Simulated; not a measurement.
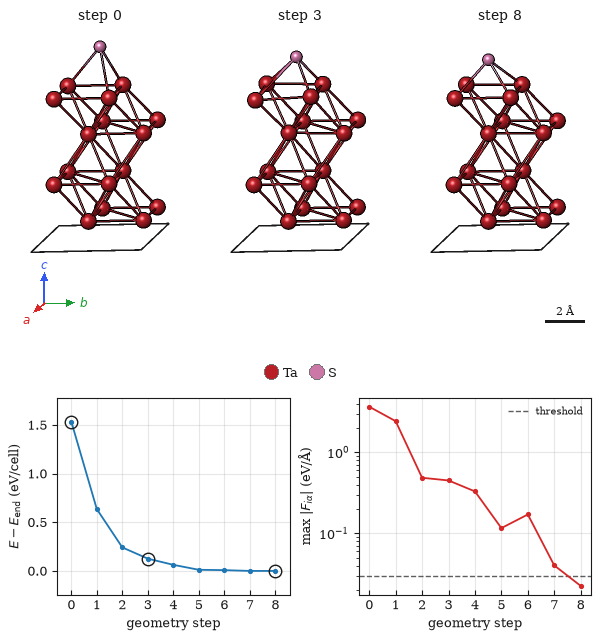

Frames of a constrained relaxation of a slab of composition Ta16S (cut from the Im-3m phase), marked on the history of the run. Style: ball-and-stick. Shown: the cell of the calculation, outlined in the plane, without the vacuum (origin shifted), slightly off an axis.

Case: S put at a hollow Ta-Ta-Ta site. The slab is the (1 1 0) face of Ta with S on it. 8 atoms are held fixed.

Level of theory: DFT PBE+D3(BJ), scalar-relativistic, plane waves, PAW. Set-up: plane-wave cutoff 420 eV; k-point mesh 6 × 6 × 1; occupations gaussian; smearing width 0.1 eV; no spin polarisation; dipole correction; atoms relaxed in a fixed cell; force threshold 0.03 eV/Å; at most 70 steps.

Describe the path.

After 8 geometry steps the energy has fallen by 1.534 eV per cell of the calculation. The largest force component left free by the constraints goes from 3.7 to 0.022 eV/Å. The S atom moves most: 0.96 Å at 54° to the normal (−c side). Largest moves by element: S 0.96 Å, Ta 0.13 Å. The cell stays as it was. Near-neighbour distances that change, for instance: S–Ta 3.846 → 2.818 Å, S–Ta 2.915 → 2.431 Å, Ta–Ta 3.285 → 3.032 Å, Ta–Ta 3.285 → 3.538 Å. Bond angles that change, for instance: Ta–S–Ta 68.6° → 93.4°, Ta–S–Ta 60.1° → 65.8°. Cost: 26 min on 2 threads of Arm Neoverse N1 (shared host), peak memory 1.9 GiB. From step 0 to 3: the S atom moves most (0.56 Å), energy −1.408 eV per cell of the calculation. From step 3 to 8: the S atom moves most (0.54 Å), energy −0.126 eV per cell of the calculation.

| step | E − E(0), meV/atom | largest force component, eV/Å |
| --- | --- | --- |
| 0 | 0.00 | 3.6516 |
| 1 | -52.87 | 2.4218 |
| 2 | -76.03 | 0.4852 |
| 3 | -82.82 | 0.4494 |
| 4 | -86.55 | 0.3293 |
| 5 | -89.55 | 0.1161 |
| 6 | -89.77 | 0.1709 |
| 7 | -90.24 | 0.0402 |
| 8 | -90.25 | 0.0225 |

Limits of the set-up: the periodic images lie only 5.7 Å apart, so the values are limited by the cell's size.
